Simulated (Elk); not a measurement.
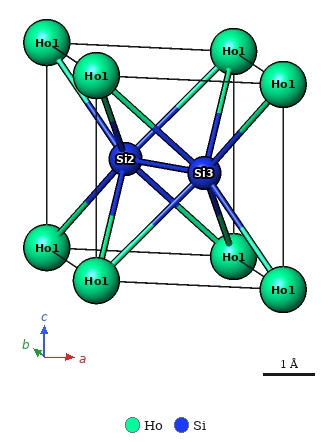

Figure 1. The structure as given in the input (ball-and-stick view of the cell of the calculation, seen slightly off an axis; atoms are numbered from 1 in the order of the input). Near neighbours in the crystal (not all of them lie inside the picture): Ho has 12 Si at 3.01 Å; Si has 6 Ho at 3.01 Å and 3 Si at 2.20 Å.

# Optical-spectrum calculation of HoSi₂ (part 1 of 2)

- system: HoSi₂ (P6/mmm, 3 atoms in the cell)
- method: DFT, PBE, all-electron APW+lo, Dirac cores, scalar-relativistic bands with second-variational spin-orbit coupling (Elk 11.2.3 (patched build))

The structure derives from an entry of the Crystallography Open Database. It belongs to a series of runs on one base structure; here: spin-orbit coupling with moments along z; Kerr spectrum broadened by 0.3 eV, Elk.

Input file (elk.in):
```
tasks
  0
  15

xctype
  20

rgkmax
  7.5

gmaxvr
  14.0

lmaxapw
  9

lmaxo
  7

lmaxi
  2

nrmtscf
  1.5

nempty
  14

epspot
  1e-06

epsengy
  1e-05

maxscl
  160

lradstp
  4

swidth
  0.0018375

reducebf
  0.5

spinpol
  .true.

cmagz
  .true.

spinorb
  .true.

sppath
  './'

avec
  7.21119489157 0.00000000000 0.00000000000
  -3.60559744579 6.24507796766 0.00000000000
  0.00000000000 0.00000000000 7.76110519384

atoms
  2
  'Ho.in'
  1
  0.000000000000 0.000000000000 0.000000000000   0.00000 0.00000 -0.50000
  'Si.in'
  2
  0.333333333300 0.666666666700 0.500000000000   0.00000 0.00000 0.00000
  0.666666666700 0.333333333300 0.500000000000   0.00000 0.00000 0.00000

ngridk
  8 8 6

wplot
  90 100 1
  0 0.33
```

Species file Ho.in:
```
 'Ho'                                       : spsymb
 'holmium'                                  : spname
  -67.0000                                  : spzn
   300649.5814                              : spmass
  0.244339E-06    2.4300    51.3086    700    : rminsp, rmt, rmaxsp, nrmt
  20                                        : nstsp
   1   0   1   2.00000  T                   : nsp, lsp, ksp, occsp, spcore
   2   0   1   2.00000  T
   2   1   1   2.00000  T
   2   1   2   4.00000  T
   3   0   1   2.00000  T
   3   1   1   2.00000  T
   3   1   2   4.00000  T
   3   2   2   4.00000  T
   3   2   3   6.00000  T
   4   0   1   2.00000  T
   4   1   1   2.00000  T
   4   1   2   4.00000  T
   4   2   2   4.00000  T
   4   2   3   6.00000  T
   4   3   3   6.00000  F
   4   3   4   5.00000  F
   5   0   1   2.00000  F
   5   1   1   2.00000  F
   5   1   2   4.00000  F
   6   0   1   2.00000  F
   1                                        : apword
    0.1500   0  F                           : apwe0, apwdm, apwve
   0                                        : nlx
   7                                        : nlorb
   0   2                                    : lorbl, lorbord
    0.1500   0  F                           : lorbe0, lorbdm, lorbve
    0.1500   1  F
   1   2                                    : lorbl, lorbord
    0.1500   0  F                           : lorbe0, lorbdm, lorbve
    0.1500   1  F
   2   2                                    : lorbl, lorbord
    0.1500   0  F                           : lorbe0, lorbdm, lorbve
    0.1500   1  F
   3   2                                    : lorbl, lorbord
    0.1500   0  F                           : lorbe0, lorbdm, lorbve
    0.1500   1  F
   3   2                                    : lorbl, lorbord
    0.1500   0  F                           : lorbe0, lorbdm, lorbve
   -0.1044   0  T
   0   2                                    : lorbl, lorbord
    0.1500   0  F                           : lorbe0, lorbdm, lorbve
   -1.8527   0  T
   1   2                                    : lorbl, lorbord
    0.1500   0  F                           : lorbe0, lorbdm, lorbve
   -0.9014   0  T
```

Species file Si.in:
```
 'Si'                                       : spsymb
 'silicon'                                  : spname
  -14.0000                                  : spzn
   51196.73458                              : spmass
  0.534522E-06    1.9100    46.0261    400    : rminsp, rmt, rmaxsp, nrmt
   7                                        : nstsp
   1   0   1   2.00000  T                   : nsp, lsp, ksp, occsp, spcore
   2   0   1   2.00000  T
   2   1   1   2.00000  T
   2   1   2   4.00000  T
   3   0   1   2.00000  F
   3   1   1   1.00000  F
   3   1   2   1.00000  F
   1                                        : apword
    0.1500   0  F                           : apwe0, apwdm, apwve
   0                                        : nlx
  3    : nlorb
   0   2                                    : lorbl, lorbord
    0.1500   0  F                           : lorbe0, lorbdm, lorbve
    0.1500   1  F
   1   2                                    : lorbl, lorbord
    0.1500   0  F                           : lorbe0, lorbdm, lorbve
    0.1500   1  F
   2   2
    0.3000   0  F
    0.3000   1  F
```

Hardware: 2 threads of Arm Neoverse V1, 24 GiB of memory available, shared host.

Launch command:
```bash
OMP_NUM_THREADS=2 elk
```

Standard output:
```
┌─────────────────────────────────┐
│ Elk code version 11.2.3 started │
└─────────────────────────────────┘

Info(readinput): the functional depends on the density's gradient
 twice the muffin-tin radial points are taken where nrmtscf is not given

┌──────────────────┐
│ Current task : 0 │
└──────────────────┘

Warning(chksvso): spin-orbit splittings by the second variation are low, by 9 per cent in xenon's
 p shell and 22 in radon's: local-orbitals by j (lorbdm 7 and 8, zora) mend levels alone

Warning(gndstate): core states of species 2 leak from the muffin-tin :   0.5982714922E-02

┌───────────────────┐
│ Current task : 15 │
└───────────────────┘

Warning(chksvso): spin-orbit splittings by the second variation are low, by 9 per cent in xenon's
 p shell and 22 in radon's: local-orbitals by j (lorbdm 7 and 8, zora) mend levels alone

Info(writelsj):
 muffin-tin L, S and J expectation values written to LSJ.OUT

┌──────────────────┐
│ Elk code stopped │
└──────────────────┘
--- run 2 ---

┌─────────────────────────────────┐
│ Elk code version 11.2.3 started │
└─────────────────────────────────┘

Info(readinput): the functional depends on the density's gradient
 twice the muffin-tin radial points are taken where nrmtscf is not given

┌──────────────────┐
│ Current task : 1 │
└──────────────────┘

Warning(chksvso): spin-orbit splittings by the second variation are low, by 9 per cent in xenon's
 p shell and 22 in radon's: local-orbitals by j (lorbdm 7 and 8, zora) mend levels alone

Warning(gndstate): core states of species 2 leak from the muffin-tin :   0.5982407301E-02

┌───────────────────┐
│ Current task : 15 │
└───────────────────┘

Warning(chksvso): spin-orbit splittings by the second variation are low, by 9 per cent in xenon's
 p shell and 22 in radon's: local-orbitals by j (lorbdm 7 and 8, zora) mend levels alone

Info(writelsj):
 muffin-tin L, S and J expectation values written to LSJ.OUT

┌────────────────────┐
│ Current task : 120 │
└────────────────────┘

Warning(chksvso): spin-orbit splittings by the second variation are low, by 9 per cent in xenon's
 p shell and 22 in radon's: local-orbitals by j (lorbdm 7 and 8, zora) mend levels alone

Info(writepmat):
 momentum matrix elements written to file PMAT.OUT

┌──────────────────┐
│ Elk code stopped │
└──────────────────┘
--- run 3 ---

┌─────────────────────────────────┐
│ Elk code version 11.2.3 started │
└─────────────────────────────────┘

Info(readinput): the functional depends on the density's gradient
 twice the muffin-tin radial points are taken where nrmtscf is not given

┌────────────────────┐
│ Current task : 122 │
└────────────────────┘

Warning(chksvso): spin-orbit splittings by the second variation are low, by 9 per cent in xenon's
 p shell and 22 in radon's: local-orbitals by j (lorbdm 7 and 8, zora) mend levels alone

Info(dielectric):
 dielectric tensor written to EPSILON_ij.OUT
 optical conductivity written to SIGMA_ij.OUT
 plasma frequency written to PLASMA_ij.OUT
 for components
  i = 1, j = 1
  i = 1, j = 2

Info(moke):
 complex Kerr angle in degrees written to KERR.OUT

┌──────────────────┐
│ Elk code stopped │
└──────────────────┘
```

INFO.OUT (set-up, first and last loops):
```
┌─────────────────────────┐
│ Elk code version 11.2.3 │
└─────────────────────────┘

All units are atomic (Hartree, Bohr, etc.)

┌──────────────────────────────────────────┐
│ Ground-state run resuming from STATE.OUT │
└──────────────────────────────────────────┘

Lattice vectors :
   7.211194892       0.000000000       0.000000000
  -3.605597446       6.245077968       0.000000000
   0.000000000       0.000000000       7.761105194

Reciprocal lattice vectors :
  0.8713098733      0.5030509899      -0.000000000
   0.000000000       1.006101980       0.000000000
   0.000000000      -0.000000000      0.8095735273

Unit cell volume      :    349.5172927
Brillouin zone volume :   0.7096936794

Muffin-tin inner radius fraction :   0.1000000000E-01

Nuclei treated as point charges

Species : 1 (Ho)
 parameters loaded from : Ho.in
 name : holmium
 nuclear charge    :   -67.00000000
 electronic charge :    67.00000000
 atomic mass :    300649.5814
 muffin-tin radius :    2.430000000
 number of radial points in muffin-tin :   1049
 inner part over the whole radius :   0.9415407457E-02
 number on inner part of muffin-tin    :    753
 approximate nuclear radius :   0.9754464560E-04
 number of mesh points to nuclear radius :    407
 atomic positions (lattice), magnetic fields (Cartesian) :
  1 :   0.00000000  0.00000000  0.00000000    0.00000000  0.00000000  0.00000000

Species : 2 (Si)
 parameters loaded from : Si.in
 name : silicon
 nuclear charge    :   -14.00000000
 electronic charge :    14.00000000
 atomic mass :    51196.73458
 muffin-tin radius :    1.910000000
 number of radial points in muffin-tin :    597
 inner part over the whole radius :   0.9283326929E-02
 number on inner part of muffin-tin    :    417
 approximate nuclear radius :   0.5963282101E-04
 number of mesh points to nuclear radius :    198
 atomic positions (lattice), magnetic fields (Cartesian) :
  1 :   0.33333333 -0.33333333  0.50000000    0.00000000  0.00000000  0.00000000
  2 :  -0.33333333  0.33333333  0.50000000    0.00000000  0.00000000  0.00000000

Total number of atoms per unit cell :    3
Total muffin-tin volume :    118.4784607
 ratio of muffin-tin to unit cell volume :   0.3389773930

Spin treatment :
 spin-polarised
 spin-orbit coupling
 global magnetic field (Cartesian) :    0.000000000       0.000000000       0.000000000
 collinear magnetisation in z-direction

Number of Bravais lattice symmetries :   24
Number of crystal symmetries         :   12
Crystal has inversion symmetry
Real symmetric eigensolver will be used

k-point grid :     12    12     9
k-point offset :    0.000000000       0.000000000       0.000000000
k-point set is reduced with full crystal symmetry group
Total number of k-points :      130

Muffin-tin radius times maximum |G+k| :    7.500000000
 using average radius
Maximum |G+k| for APW functions       :    3.600000000
Maximum (1/2)|G+k|²                   :    6.480000000
Maximum |G| for potential and density :    14.00000000
Constant for pseudocharge density :    9
 order of it for each species :   16  16
 order of it for pair densities of each species (exact exchange by exxq0 0: 17) :   15   9
Radial integration step length :    4

G-vector grid sizes :     35    35    35
Number of G-vectors :    16145

Maximum angular momentum used for
 APW functions            :    9
 outer part of muffin-tin :    7
 inner part of muffin-tin :    2

Total nuclear charge    :   -95.00000000
Total core charge       :    66.00000000
Total valence charge    :    29.00000000
Total excess charge     :    0.000000000
Total electronic charge :    95.00000000

Effective Wigner radius, rₛ :   0.9576764716

Number of empty states         :     42
Total number of valence states :    114
Total number of core states    :     66

Third-order local-orbitals added for an l without core states : T
Total number of local-orbitals :     62

Exchange-correlation functional :     20     0     0
 Perdew-Burke-Ernzerhof, Phys. Rev. Lett. 77, 3865 (1996)
 gradient requirement :    1
 generalised gradient approximation (GGA)

Smearing type :    3
 Fermi-Dirac
Smearing width :   0.1837500000E-02
Effective electronic temperature (K) :    580.2366081

Mixing type :    3
 Broyden mixing, J. Phys. A: Math. Gen. 17, L317 (1984)

Potential read in from STATE.OUT

┌──────────────────────────────┐
│ Self-consistent loop started │
└──────────────────────────────┘

┌─────────────────┐
│ Loop number : 1 │
└─────────────────┘

Energies :
 Fermi                       :     0.38367550898325
 sum of occupied eigenvalues :     -8054.6728386497
 electron kinetic            :      14477.761536687
 core electron kinetic       :      14150.294883649
 Coulomb                     :     -27372.671563129
 Coulomb potential           :     -22123.519156786
 nuclear-nuclear             :     -1189.4944002904
 electron-nuclear            :     -30261.593842419
 Hartree                     :      4078.4166795803
 Madelung                    :     -16310.911984736
 xc potential                :     -408.74992392691
 xc effective B-field        :    -0.16584405058342
 external B-field            :      0.0000000000000
 exchange                    :     -308.72944379032
 correlation                 :     -5.0569806987431
 electron entropic           :    -0.25035981859365E-02
 total energy                :     -13208.698954529
 (external B-field energy excluded from total)

Charges :
 core                        :    66.00000000
 valence                     :    29.00000000
 interstitial                :    7.072063921
 muffin-tins (core leakage)
  species : 1 (Ho)
   atom 1                    :    64.61754083     (  0.4021038136E-04)
  species : 2 (Si)
   atom 1                    :    11.65519763     (  0.5982714942E-02)
   atom 2                    :    11.65519763     (  0.5982714942E-02)
 total in muffin-tins        :    87.92793608
 total calculated charge     :    94.98821331
 total charge                :    95.00000000
 error                       :   0.1178669098E-01

Moments :
 interstitial                :  -0.1325527606
 muffin-tins
  species : 1 (Ho)
   atom 1                    :    3.387151593
  species : 2 (Si)
   atom 1                    :  -0.2508641804E-01
   atom 2                    :  -0.2508641804E-01
 total in muffin-tins        :    3.336978757
 total moment                :    3.204425996

┌─────────────────┐
│ Loop number : 2 │
└─────────────────┘

Energies :
 Fermi                       :     0.38360771356897
 sum of occupied eigenvalues :     -8054.6791414887
 electron kinetic            :      14477.832154735
 core electron kinetic       :      14150.304351331
 Coulomb                     :     -27372.728641441
 Coulomb potential           :     -22123.416689598
 nuclear-nuclear             :     -1189.4944002904
 electron-nuclear            :     -30261.810582303
 Hartree                     :      4078.5763411524
 Madelung                    :     -16311.020296642
 xc potential                :     -408.92938446451
 xc effective B-field        :    -0.16563361961129
 external B-field            :      0.0000000000000
 exchange                    :     -308.73341124926
 correlation                 :     -5.0570340684950
 electron entropic           :    -0.25023940177658E-02
 total energy                :     -13208.689434418
 (external B-field energy excluded from total)

Charges :
 core                        :    66.00000000
 valence                     :    29.00000000
 interstitial                :    7.070550740
 muffin-tins (core leakage)
  species : 1 (Ho)
   atom 1                    :    64.61972201     (  0.4020702097E-04)
  species : 2 (Si)
   atom 1                    :    11.65486362     (  0.5982731343E-02)
   atom 2                    :    11.65486362     (  0.5982731343E-02)
 total in muffin-tins        :    87.92944926
 total calculated charge     :    94.98821330
 total charge                :    95.00000000
 error                       :   0.1178670087E-01
```

The Elk run behind this (3 atoms in its input) needed 7.4 min on 2 threads of Arm Neoverse V1. The machine was shared with other jobs, which can slow a run.
